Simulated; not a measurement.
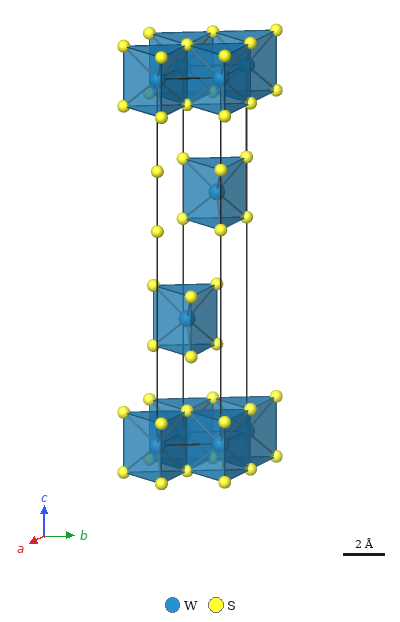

The structure as given in the input (polyhedral view of the cell 3 times as large as that of the calculation, set on its symmetry axes, seen slightly off an axis; polyhedra are completed across the faces of the cell).

Single-point calculation, with input and output: WS2

WS2 (3 atoms in the cell), computed with DFT PBEsol, scalar-relativistic, plane waves, PAW, no spin polarisation.

The structure derives from an entry of the Crystallography Open Database. It belongs to a series of runs on one base structure; here: strain +0.000 along x and y, -0.030 along z, atoms carried along. Figures and captions count atoms from 1; the log counts them from 0 in places.

### The program's output
```
basis.fft_grid_basis auto: the FFT boxes are laid along the combinations [[1, -1, 0], [0, 1, 0], [0, -1, 1]] of the cell's own vectors, 3.148, 6.441 and 3.148 Å long. The dense box has 24×45×24 points. Along the cell's own vectors, as sized, it would have 45×45×45, 3.52 times as many. Of the 6 symmetry operations that the crystal satisfies within crystal.symmetry.tolerance (time reversal apart; of a slab, those that keep its plane) the dense box along the cell's own vectors carries 6, and the one as laid loses 4 of those. basis.fft_grid_basis: typed keeps the cell's own vectors: state it where this run's energies or levels are differenced outside the engine with another run's, or held beside a run that keeps those vectors. Those combinations have planes normal to reciprocal vector 3, as the cell's own vectors have. Each planar average written beside output.write_density, output.write_potential has a row for each plane of the box: 24. The volumetric files lie along those combinations, not along the cell's own vectors: a cube or XSF file states them, and fields.json those of NumPy files.
Engine: dft, x86_64-unknown-linux-gnu
Pseudopotentials: kind: paw
Pseudopotential: W, paw, valence charge 14, recommended cutoff 420 eV (normal), W.paw
Pseudopotential: S, paw, valence charge 6, recommended cutoff 420 eV (normal), S.paw
Functional definition: PBEsol
  exchange = pbesol_x
  correlation = pbesol_c
Crystal: 3 atoms, lattice volume = 53.019 Å³
Basis set: ecut = 420 eV, 1011 PW (Γ), FFT grids on a1−a2, a2, −a2+a3, exchange–correlation on 48×90×48 points (8 copies of the dense FFT grid, shifted against one another)
Bands: 17, of which v1, the nominal top of the filled ones, is band 13 counted from 1 (12 counted from 0)
Symmetry: 6 space group operations
Space group: R3m (ITA 160), of the structure as read, at distance tolerance 3.8e-5 Å
k-points: 189 of 1728 (time reversal used)
Non-local potential: W, projectors of the file, l = 0: 3, l = 1: 2, l = 2: 2, l = 3: 1
Non-local potential: S, projectors of the file, l = 0: 2, l = 1: 2, l = 2: 2
PAW form: soft (Blöchl's): semilocal exchange-correlation on the pseudo side does not see the compensation charge
PAW frozen core: W, regenerated for the run's functional, and the local potential with it (the file was generated under x = pbe(κ = 0.804, μ = 0.2195149727645171), c = pbe(β = 0.06672455060314922))
PAW frozen core: S, regenerated for the run's functional, and the local potential with it (the file was generated under x = pbe(κ = 0.804, μ = 0.2195149727645171), c = pbe(β = 0.06672455060314922))
PAW one-centre angular grid: W, 590 points (default); XC on 64 Gauss nodes
PAW one-centre angular grid: S, 110 points (default); XC on 64 Gauss nodes
Initial density: superposition of atomic densities (neutral atoms: chi_scale 0, normalization atom), corrected by the library's trained network
Initial wavefunctions: pseudopotential atomic-orbital guess
Functional: x = pbesol(κ = 0.804, μ = 0.12345679012345678), c = pbesol(β = 0.046)
SCF iter   1: F=—  HF=-12029.035077 eV  |F-HF|=—  |Δ(HF+E_count)|=         —  Δρ=8.49e-3  dr2=5.92e-2  ethr=1.77e-3  ⟨swp⟩=6.0  Hψ=18999  notcnv=0
preconditioner: auto → none  [insulator: Δε(μ)=0.878 eV  Ē_g=9.011 eV  σ=0.050 eV  W_gap=1.00  n_scr=16 (ndim 8)  ℏωp=21.6 eV  f_vac=0.023  D(μ)=0.00/eV (n_scr^D=0)  ε∞_Penn≈6.8]
SCF iter   2: F=—  HF=-12029.049734 eV  |F-HF|=—  |Δ(HF+E_count)|=   1.47e-2  Δρ=8.77e-3  dr2=1.35e-1  ethr=2.28e-4  ⟨swp⟩=3.2  Hψ=7501  notcnv=0  recentre
SCF iter   3: F=—  HF=-12029.027144 eV  |F-HF|=—  |Δ(HF+E_count)|=   2.26e-2  Δρ=3.50e-3  dr2=5.36e-3  ethr=2.28e-4  ⟨swp⟩=3.0  Hψ=5647  notcnv=0
SCF iter   4: F=—  HF=-12029.028192 eV  |F-HF|=—  |Δ(HF+E_count)|=   1.05e-3  Δρ=1.08e-3  dr2=1.92e-4  ethr=2.06e-5  ⟨swp⟩=2.0  Hψ=4872  notcnv=0
SCF iter   5: F=—  HF=-12029.028470 eV  |F-HF|=—  |Δ(HF+E_count)|=   2.78e-4  Δρ=2.29e-4  dr2=2.22e-5  ethr=7.39e-7  ⟨swp⟩=2.0  Hψ=4633  notcnv=0
SCF iter   6: F=—  HF=-12029.028498 eV  |F-HF|=—  |Δ(HF+E_count)|=   2.82e-5  Δρ=1.08e-4  dr2=1.72e-5  ethr=8.55e-8  ⟨swp⟩=2.0  Hψ=4740  notcnv=0
SCF iter   7: F=—  HF=-12029.028496 eV  |F-HF|=—  |Δ(HF+E_count)|=   1.94e-6  Δρ=2.75e-5  dr2=5.97e-7  ethr=6.62e-8  ⟨swp⟩=2.1  Hψ=3819  notcnv=0
SCF iter   8: F=-12029.028496 eV  HF=-12029.028496 eV  |F-HF|=2.29e-9  |Δ(HF+E_count)|=   1.56e-7  Δρ=5.22e-6  dr2=1.41e-8  ethr=3.85e-10  ⟨swp⟩=11.2  Hψ=26142  notcnv=0
SCF 1 converged in 8 iterations: F = -12029.028496 eV  dr2 = 1.41e-8
  greatest PAW one-centre occupation: 1.000 electrons in one spin orbital (limit 2), on the W atom at site 0 (counted from 0), in its partial waves of l = 0
```

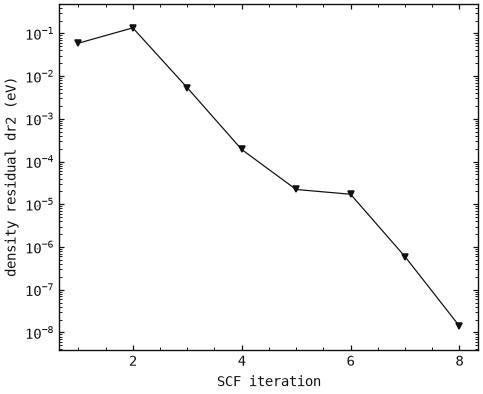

Convergence of the self-consistent field: density residual dr2 against the SCF iteration. The residual comes down, with one marked jump up, by a factor of about 2.5, at step 2.

```
SCF converged after 8 iterations
Free energy (F): -12029.028496 eV
Harris-Foulkes:  -12029.028496 eV  (|F-HF|=2.29e-9)
Internal energy: -12029.028496 eV  (E = F + TS)
E sigma→0 (E₀):  -12029.028496 eV
Fermi energy:    12.283639 eV
--- Per-component energies (eV) ---
  E_band       = -189.536809
  E_kinetic    = 670.119765
  E_local      = -1839.827467  (includes V_loc(G=0)·N_el)
  E_nonlocal   = 60.547945
  E_hartree    = 736.896598
  E_xc         = -459.885841
  E_vxc        = -416.524614  (∫ρ·V_xc dr)
  E_paw        = -9604.760604  (= ΣΔE_a)
  E_vpaw       = -137.646484  (= ΣTr[D̂ρ^β])
  E_aug_tail   = -0.000065  (compensation charges beyond the density's cutoff)
  E_ewald      = -1592.464517
  E_core_change = 0.345691  (= ΣΔE_core)
  E_smearing   = -0.000000  (= −TS)
  E_closure    = 0.000000  (closes the sum)
  Σ components = -12029.028496   (vs F -12029.028496, Δ=0.00e0)
--- Forces (eV/Å), atoms counted from 1 ---
  atom   1  W      0.00000000     0.00000000    -0.00014780
  atom   2  S      0.00000000    -0.00000000     0.99824490
  atom   3  S      0.00000000     0.00000000    -0.99804812
  max |Σ_I F_I| component: 4.90e-5 eV/Å
--- Stress (GPa, compression-positive) ---
        3.646850       0.000000      -0.000000
        0.000000       3.646850      -0.000000
       -0.000000      -0.000000       9.565053
  P = ⅓ Tr σ = 5.6196 GPa (56.196 kbar)
--- Band table (eV; the first three rows and the last of 189) ---
  k-point 0: bands = ["-62.7834", "-27.1215", "-26.9370", "-26.9370", "-4.1729", "-2.0085", "3.9359", "7.8577", "7.8577", "9.2008", "9.2008", "10.1572", "10.5686", "13.9572", "13.9572", "14.3806", "14.3806"]
  k-point 1: bands = ["-62.7821", "-27.1166", "-26.9640", "-26.9432", "-4.0484", "-1.9776", "4.0817", "7.5618", "7.9816", "8.7561", "9.0100", "10.2894", "10.6176", "13.9012", "13.9981", "14.1790", "14.2789"]
  k-point 2: bands = ["-62.7784", "-27.1030", "-27.0372", "-26.9601", "-3.6938", "-1.8893", "4.4739", "6.8862", "7.9730", "8.3267", "8.5667", "10.2070", "10.5226", "13.3580", "14.0134", "14.0941", "14.7260"]
  k-point 188: bands = ["-62.7834", "-27.1216", "-26.9370", "-26.9370", "-4.0007", "-2.3691", "4.8509", "7.8457", "7.8457", "7.9915", "9.2262", "9.2262", "11.8169", "14.0351", "14.0351", "14.2617", "14.2617"]
```

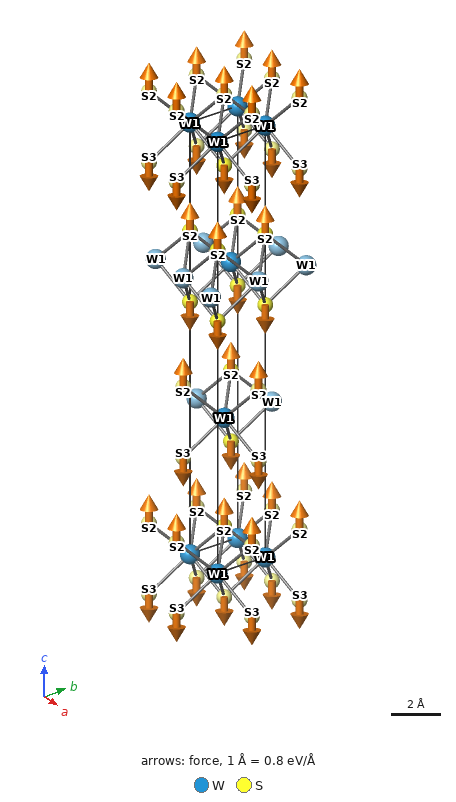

Forces on the atoms as orange arrows (ball-and-stick view of the cell 3 times as large as that of the calculation, set on its symmetry axes, seen slightly off an axis; neighbours outside the cell are drawn fainter; atoms are numbered from 1 in the order of the input). The largest act on S2, S3 (1.00 eV/Å). The geometry is not a stationary point of this energy.

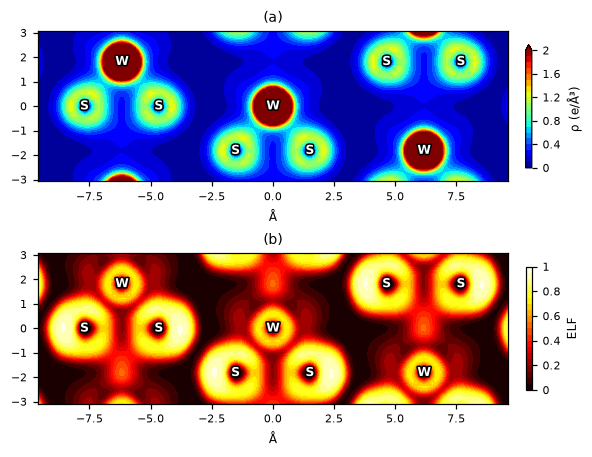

(a) valence electron density; (b) electron localisation function on the (110) plane of the conventional cell. Atoms in the plane: W and S. W–S (2.37 Å): ρ is about 0.67 e/Å³ halfway; the ELF is about 0.50 at the midpoint. Away from the nuclei the density in this plane falls to 0.01 e/Å³ at its lowest. The strong features right at W lie inside the PAW spheres (semicore, d or f shells) and say nothing about bonding. The plotted fields are those of the smooth pseudo-waves, so they aren't physical inside the PAW spheres.

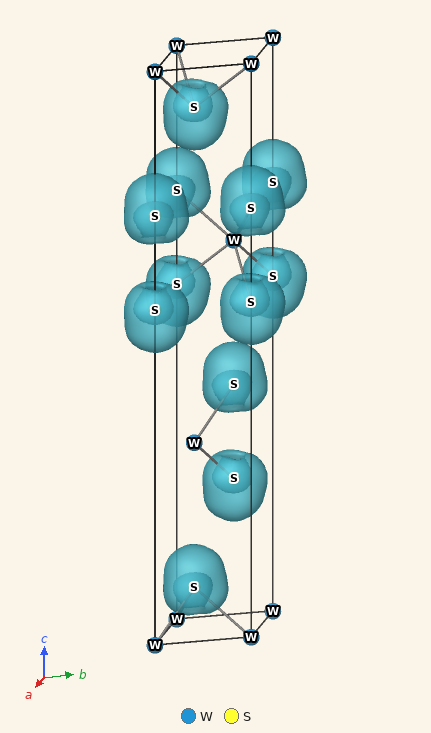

Isosurface of the ELF at 0.75 (cyan), seen slightly off an axis. Core shells and regions of very low density are left out. Sticks mark near contacts. The outline is the cell set on symmetry axes. Values along some short contacts: W–S (2.37 Å): the ELF is about 0.50 at the midpoint.

This output came from the following input.

### Input
```yaml
crystal:
  lattice:
    - [1.5738034023, 0.9086358179, 6.1793507999]
    - [-1.5738034023, 0.9086358179, 6.1793507999]
    - [0.0, -1.8172716359, 6.1793507999]
  atoms:
    - { symbol: W, position: [0.9993284863, 0.9993284863, 0.9993284863] }
    - { symbol: S, position: [0.7479630314, 0.7479630314, 0.7479630314] }
    - { symbol: S, position: [0.5840084823, 0.5840084823, 0.5840084823] }
basis:
  ecutwfc: 420
kpoints:
  mp_grid: { grid: [12, 12, 12] }
hamiltonian:
  xc: pbesol
scf:
  occupations: { method: gaussian, width: 0.05 }
output:
  forces: true
  stress: true
  eigenvalues: true
  write_density: true
  write_potential: true
  elf: true
  volumetric_format: npy
```

Launch command:
```bash
dft run input.yaml --threads 2 --pin off --max-ram 5120MiB --backend cpu --events-out ev --progress --plain --runs-dir out
```

### Key numbers

| quantity | value |
| --- | --- |
| outcome | converged |
| space group (tolerance 0.01 Å) | R3m (160) |
| electrons treated | 26 |
| free energy | −12029.0285 eV |
| Fermi energy | 12.284 eV |
| gap on the k-point mesh | 0.94 eV |
| pressure | 5.62 GPa |
| largest force (length of the vector) | 0.998 eV/Å |
| hardware | 2 threads of Intel Xeon (Granite Rapids), 176 GiB of memory available, shared host |
| wall time | 9.2 s (CPU time 18 s) |
| peak memory | 0.5 GiB |

### Notes

Spin–orbit coupling is left out, which matters for W.
